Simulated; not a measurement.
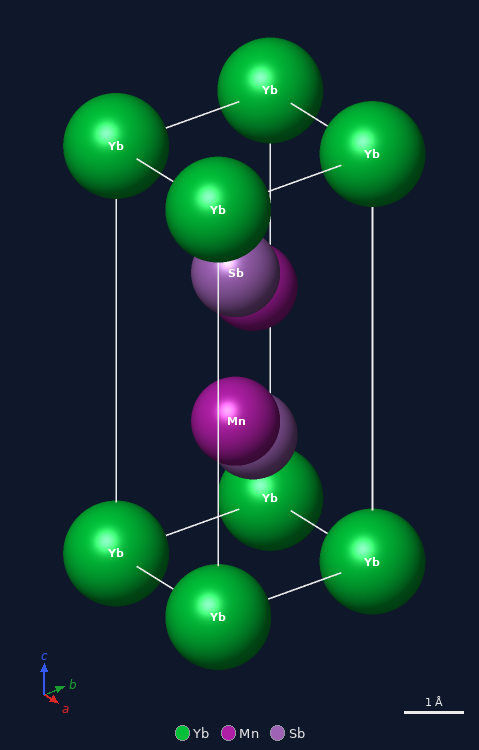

The image is a spheres-only drawing of a crystal, viewed slightly off an axis. The lines enclose the conventional unit cell; boundary atoms appear with their images.

YbMn2Sb2, CaAl₂Si₂ type, space group P-3m1 (No. 164), a = 4.443 Å, b = 4.443 Å, c = 7.279 Å, α = 90.00°, β = 90.00°, γ = 120.00°. Provenance: a structure as deposited in the Crystallography Open Database. Earlier steps of the study, as a rule a relaxation of our own, may have changed the cell and positions, so they can lie some per cent off the listed ones. A calculation with the program used it as input.

This one geometry was computed with an electronic-structure code (DFT, plane waves, PAW) at three levels of theory: PBEsol, r2SCAN and LDA.

Which level gives the highest pressure at this volume, and what does that say about its equilibrium volume?

Highest: r2SCAN (1.7 GPa), which points to the largest equilibrium volume. Lowest, with the smallest volume: LDA (-6.1 GPa). Levels within 0.5 GPa of each other can't be told apart.

How does the band gap change with the level of theory?

All levels give a metal.

Collect the results in a table.

| level | cutoff (eV) | k-mesh of the run's cell | gap (eV) | pressure (GPa) | absolute moment (μB/atom) |
| --- | --- | --- | --- | --- | --- |
| PBEsol | 420 | 8×8×4 | metal | -3.2 | 1.69 |
| r2SCAN | 500 | 8×8×4 | metal | 1.7 | 1.85 |
| LDA | 420 | 8×8×4 | metal | -6.1 | 1.63 |

Gaps are taken on the k-mesh, the band path or extra points of each run.

Wall time of the runs with 5 atoms in the input: PBEsol single point, 25 s; LDA single point, 28 s; r2SCAN single point, 70 s. They ran on 4 threads of Arm Neoverse V1. Launch command: `dft run input.yaml --threads 4 --pin off --max-ram 7168MiB --backend cpu --events-out ev --progress --plain --runs-dir out`. This isn't a like-for-like benchmark. The hosts were shared, so the times are rough. The program was a development build.
